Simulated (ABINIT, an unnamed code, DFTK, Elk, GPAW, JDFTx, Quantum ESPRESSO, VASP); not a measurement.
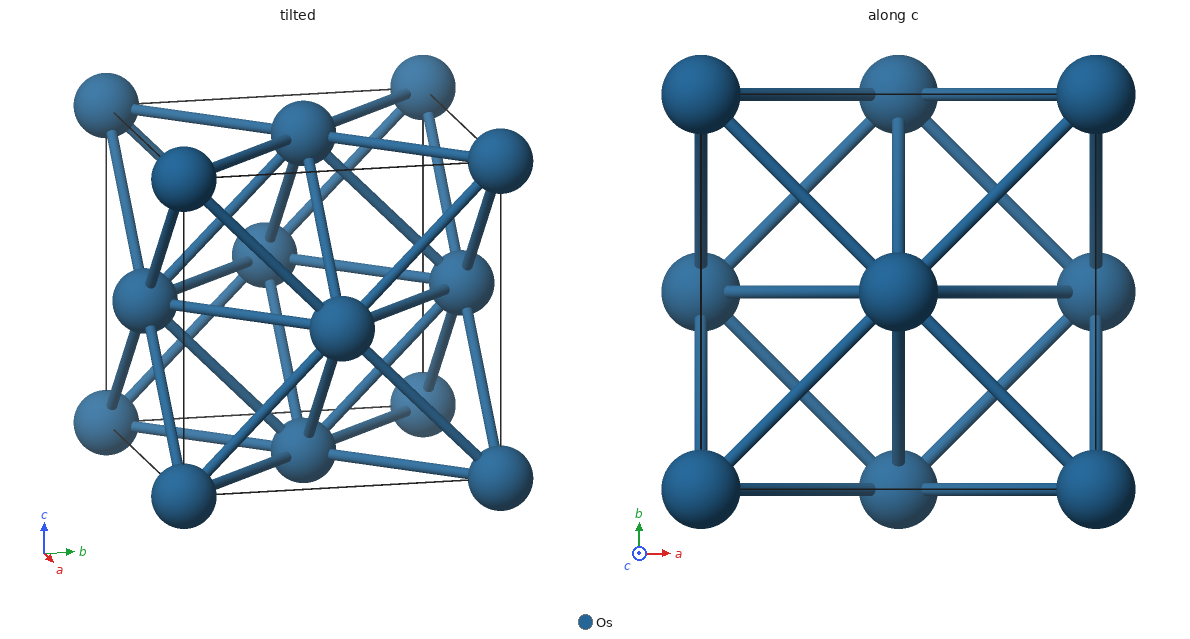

Os, face-centred cubic (Cu type), space group Fm-3m (No. 225), a = 3.890 Å, b = 3.890 Å, c = 3.890 Å, α = 90.00°, β = 90.00°, γ = 90.00° (14.72 Å³/atom). Shown here is a ball-and-stick view of the crystal, taken slightly off an axis and along the c axis. The conventional unit cell is drawn as a box. The cell is a structure as deposited in the Crystallography Open Database. This isn't the form of Os at room conditions, which is hcp.

The cell was scaled uniformly, at fixed shape and fractional positions, in eight programs or potential sets. Alike in all runs: functional PBE; k mesh 12 × 12 × 12 on the run's cell of 1 atom; occupations fermi-dirac, width 0.05 eV; no spin polarisation; no spin-orbit coupling.

Energies from Elk (all-electron):

| volume (Å³/atom) | E − E(lowest point) (meV/atom) |
| --- | --- |
| 13.833 | 20.85 |
| 14.127 | 2.46 |
| 14.422 | 0.00 |
| 14.716 | 11.73 |
| 15.010 | 35.95 |
| 15.305 | 71.29 |
| 15.599 | 116.52 |

Question: What equilibrium volume and bulk modulus do these points give?

Answer: V0 = 14.32 Å³/atom (a0 = 3.855 Å), B0 = 390 GPa and B0′ = 4.9. V0 lies 2.7 % below the volume of the cell as given.

The same fit in all programs:

```tsv
program	V0 (Å³/atom)	a0 (Å)	B0 (GPa)	B0′
Elk (all-electron)	14.32	3.855	390	4.9
VASP (PBE potentials, release 64 Os)	14.32	3.855	398	5.0
DFTK (PseudoDojo 0.4.1 standard)	14.30	3.853	391	4.8
unnamed-code LAPW (all-electron)	?	?	?	?
Quantum ESPRESSO (SSSP 1.3 efficiency)	14.31	3.854	391	4.9
ABINIT (JTH PAW PBE v2.0)	14.32	3.855	395	5.0
GPAW (PAW data 1.2.1)	14.24	3.848	392	4.8
JDFTx (PseudoDojo 0.5 standard)	14.30	3.853	391	4.8
```

Question: What does unnamed-code LAPW (all-electron) give?

Answer: V0 = 14.32 Å³/atom, a0 = 3.855 Å, B0 = 390 GPa and B0′ = 4.8. The other rows span 14.24 to 14.32 Å³/atom and 390 to 398 GPa.

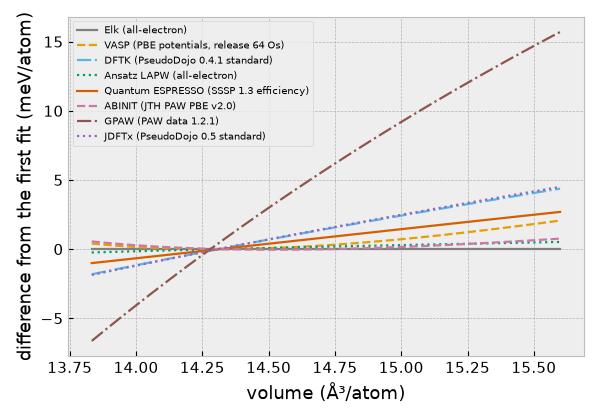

Each fitted curve, counted from its own minimum, less that of Elk (all-electron). With one functional throughout, the spread comes from potentials, basis sets and numerical settings; B0′ is uncertain by a few tenths over so narrow a range.

Wall time: PBE equation of state in the unnamed code, 75 s on one thread. The hosts were shared, and the unnamed code was a development build. Quantum ESPRESSO was version 7.5.
